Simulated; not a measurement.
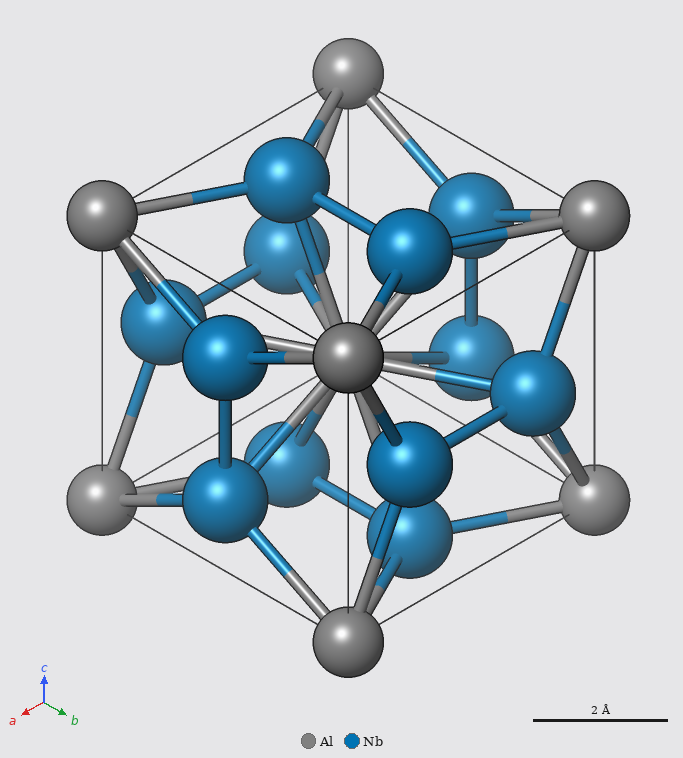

The figure gives a ball-and-stick picture of the atoms, viewed along [111]. Lines trace the edges of the conventional unit cell.

Lattice: a = 5.20 Å, b = 5.20 Å, c = 5.20 Å, α = 90.00°, β = 90.00°, γ = 90.00°.

Bonds shown: Al–Nb up to 3.25 Å, Nb–Nb up to 2.91 Å (cut-off distances).

The composition is Nb3Al.

**Describe the environment of the Al atoms.**

Each Al has twelve Nb at about 2.9 Å. Some metal-metal contacts may not be counted.

**How do the bonded atoms link up through the crystal?**

The bonds build a three-dimensional framework.

The model was built from a structure listed in the Materials Project. The structure drawn was relaxed with the program, DFT PBE, scalar-relativistic, plane waves, PAW.

Timing: the PBE cell relaxation behind this (8 atoms in its input) took 76 s of wall time on one thread of Arm Neoverse V1, with a peak memory of 0.49 GiB. The host was shared with other jobs. The program was a development build.
